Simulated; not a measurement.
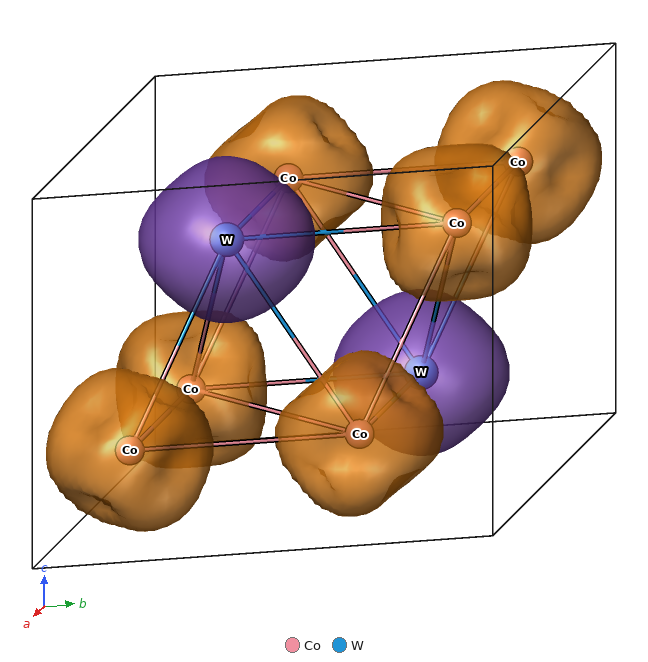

The picture shows: Co$_{3}$W. Isosurfaces of the spin density (up minus down) at +0.02 (orange) and −0.02 e/Å³ (purple), seen slightly off an axis. Sticks mark near contacts.

Space group P6₃/mmc; not relaxed (largest force 0.7 eV/Å); computed pressure about −12 GPa in this cell; spin-polarised.

Theory: DFT PBEsol, scalar-relativistic, plane waves, PAW.

The density is the valence pseudo-density of a PAW calculation; it isn't the true density close to the nuclei.

```
CELL_PARAMETERS angstrom
5.12000 0.00000 0.00000
-2.56000 4.43405 0.00000
0.00000 0.00000 4.12000
ATOMIC_POSITIONS crystal
Co 0.83300 0.66600 0.25000
Co 0.16700 0.83300 0.75000
Co 0.33400 0.16700 0.25000
Co 0.16700 0.33400 0.75000
Co 0.83300 0.16700 0.25000
Co 0.66600 0.83300 0.75000
W 0.33333 0.66667 0.25000
W 0.66667 0.33333 0.75000
```

**Describe the spin distribution.**

The largest spin moments sit on Co: +0.4 μB (×6) in one cell of 8 atoms, with smaller moments on other sites: W (up to −0.13 μB): parallel moments on the main sites in this solution. The cell of the calculation (8 atoms) carries 1.8 μB of net spin moment.

Cost: the PBEsol single point behind this (8 atoms in its input) took 3 min of wall time on 2 threads of AMD EPYC (Zen 3), with a peak memory of 1.5 GiB. Launch command: `dft run input.yaml --threads 2 --pin off --max-ram 5120MiB --backend cpu --events-out ev --progress --plain --runs-dir out`. The host was shared, so the time is rough. The program was a development build.
